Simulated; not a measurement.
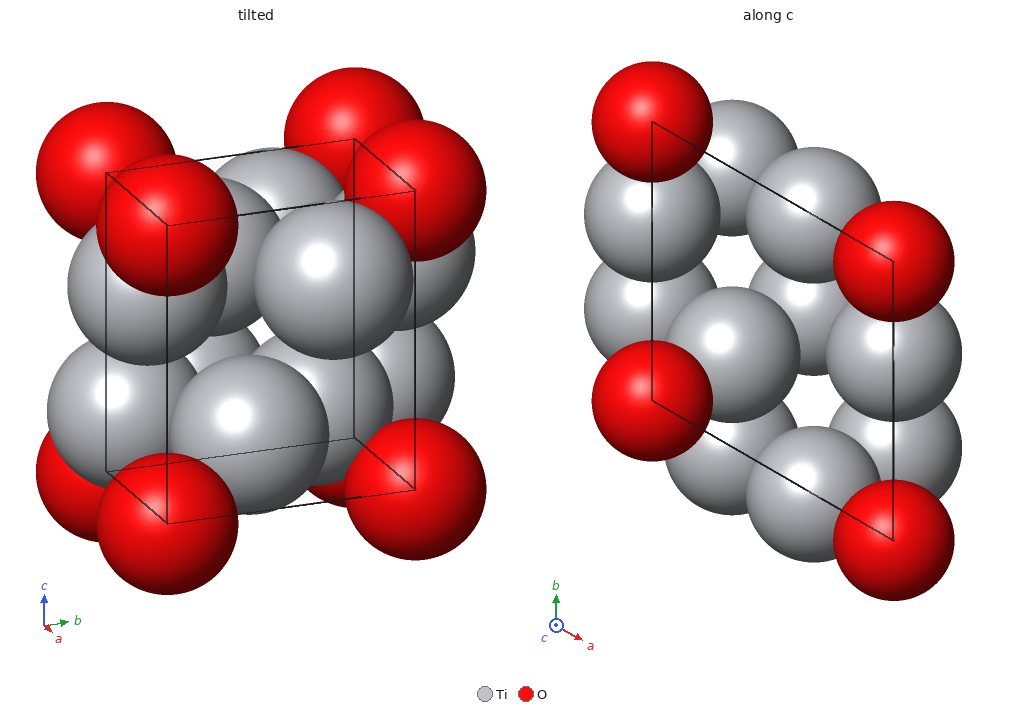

Drawn in the space-filling manner and seen slightly off an axis and along the c axis. The edges of the conventional unit cell are marked. Cell: a = 5.10 Å, b = 5.10 Å, c = 4.73 Å, α = 90.00°, β = 90.00°, γ = 120.00°.

Starting structure: a structure as deposited in the Crystallography Open Database. Earlier steps of the study, as a rule a relaxation of our own, may have changed the cell and positions, so they can lie some per cent off the listed ones. It was run through an electronic-structure code as a DFT input.

**Give a description of the structure.**

It has the composition Ti6O. The structure has P-31m (No. 162) symmetry and a primitive hexagonal lattice. There are 7 atoms in the cell: 6 Ti, 1 O.

Computational set-up: DFT r2SCAN, scalar-relativistic, plane waves, PAW, a kinetic-energy cutoff of 500 eV, Brillouin-zone sampling on a 12×12×8 mesh, Gaussian smearing of 0.1 eV, no spin polarisation.

**What is the electronic character?**

A metal: bands cross the Fermi level.

**What charge does Bader's analysis assign to each element?**

Ti +0.25 e; O -1.50 e.

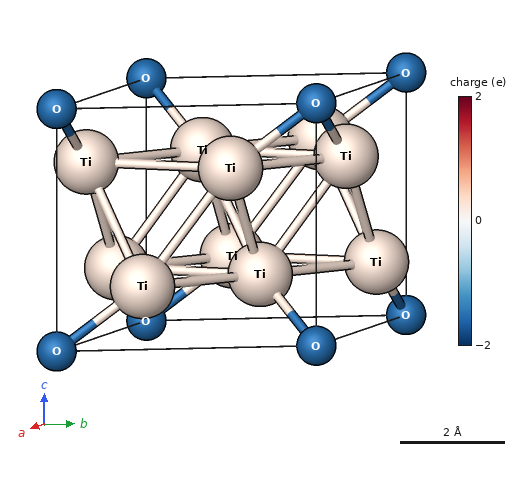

The atoms coloured by those charges. The run's cell of 7 atoms is drawn.

**Is the structure relaxed at this level of theory?**

Yes. All forces vanish to within 0.01 eV/Å. The pressure is 0.0 GPa, close to zero.

The r2SCAN single point behind this (7 atoms in its input) took 6.1 min of wall time on 2 threads of Intel Xeon at 2.5 GHz (Skylake/Cascade Lake), with a peak memory of 1.9 GiB. Launch command: `dft run input.yaml --threads 2 --pin off --max-ram 5120MiB --backend cpu --events-out ev --progress --plain --runs-dir out`. The host was shared with other jobs. The program was a development build.
